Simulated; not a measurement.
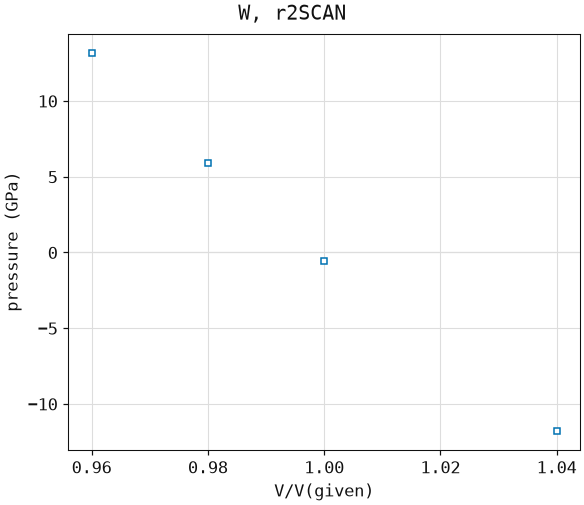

Plotted: pressure against V/V(given) for W, space group Im-3m (No. 229).

Cell as given: a = 2.746 Å, b = 2.746 Å, c = 2.746 Å, α = 109.47°, β = 109.47°, γ = 109.47°; 1 atom.

Calculation: periodic Kohn-Sham DFT of a crystal at fixed atoms, scaled to the stated factor times the given cell; pressure positive in compression. Level: r2SCAN.

| setting | value |
| --- | --- |
| method | frozen-core PAW |
| relativity | scalar |
| k mesh | 16×16×16 |
| occupations | Fermi–Dirac |
| smearing width | 0.03 eV |
| wave cutoff | 500 eV |
| PAW set | soft_2 |

V(given) is 15.93 Å³/atom.

The point at V/V(given) 1.02 is left out of the plot. What does the calculation give there?

```csv
V/V(given),pressure (GPa)
1.02,-6.4
```

Note: PAW files made with PBE; no spin-orbit coupling on heavy atoms.

Cost: 5 timed runs behind this took 2.6 to 12 s of wall time each (median 2.8 s), on one thread (processor not recorded). The program was a development build.
